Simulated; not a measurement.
K3RhF6

Space group Fm-3m; the calculation finds a residual pressure of about 2 GPa at this fixed cell. The cell comes from a database of computed structures, not from a measurement.

The calculation's input:

```
crystal:
  lattice:
    - [0.0, 4.41057351, 4.41057351]
    - [4.41057351, 0.0, 4.41057351]
    - [4.41057351, 4.41057351, 0.0]
  atoms:
    - { symbol: K, position: [0.25, 0.25, 0.25] }
    - { symbol: K, position: [0.75, 0.75, 0.75] }
    - { symbol: K, position: [0.5, 0.5, 0.5] }
    - { symbol: Rh, position: [0.0, 0.0, 0.0] }
    - { symbol: F, position: [0.22406612, 0.22406612, 0.77593388] }
    - { symbol: F, position: [0.22406612, 0.77593388, 0.77593388] }
    - { symbol: F, position: [0.77593388, 0.77593388, 0.22406612] }
    - { symbol: F, position: [0.22406612, 0.77593388, 0.22406612] }
    - { symbol: F, position: [0.77593388, 0.22406612, 0.77593388] }
    - { symbol: F, position: [0.77593388, 0.22406612, 0.22406612] }
basis:
  ecutwfc: 420
  fft_grid_basis: typed
kpoints:
  mp_grid: { grid: [6, 6, 6] }
hamiltonian:
  xc: pbe
  pseudopotentials: { kind: paw }
scf:
  occupations: { method: gaussian, width: 0.05 }
output:
  forces: true
  stress: true
  eigenvalues: true
  bader: true
  write_density: true
  volumetric_format: npy
  elf: true
```

Command:

```sh
dft run input.yaml --threads 1 --pin off --max-ram 3072MiB --backend cpu --events-out ev --progress --plain --runs-dir out
```

The picture shows the conventional cell (a = 8.82 Å, b = 8.82 Å, c = 8.82 Å, α = 90.00°, β = 90.00°, γ = 90.00°).

Level of theory: DFT PBE, scalar-relativistic, plane waves, PAW.

Predict the deformation density (crystal less neutral atoms): where will charge gather?

F–Rh (1.98 Å): Δρ is −0.18 e/Å³ at the midpoint (close to a masked core, so read it with care).
F–K (2.43 Å): Δρ is −0.005 e/Å³ at the midpoint (close to a masked core, so read it with care).
Over the whole cell, outside the masked cores, the largest gain, 0.16 e/Å³, lies 0.7 Å from a fluorine nucleus and 1.3 Å from a rhodium one, and the largest loss lies at the edge of the masked core of Rh.
The rearranged charge, half the integral of |Δρ|, is about 0.24 e an atom.
Bader charges: K +0.90, Rh +1.56 and F −0.71 e.

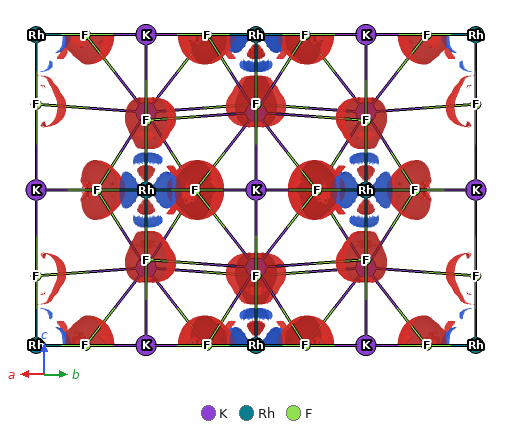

Computed deformation density: red surfaces at +0.06 and blue ones at −0.06 e/Å³, in the conventional cell seen along [110] (the regions close to the nuclei are left out).

Cores are masked to 1.0 Å (K), 0.9 Å (Rh) and 0.6 Å (F).

In a PAW calculation such maps are meaningful between the atoms, not at the nuclei.

The run behind this (10 atoms in its input) took 1.7 min of wall time on one thread of Arm Neoverse N1, with a peak memory of 0.46 GiB. The host was shared, so the time is rough. The program was a development build.
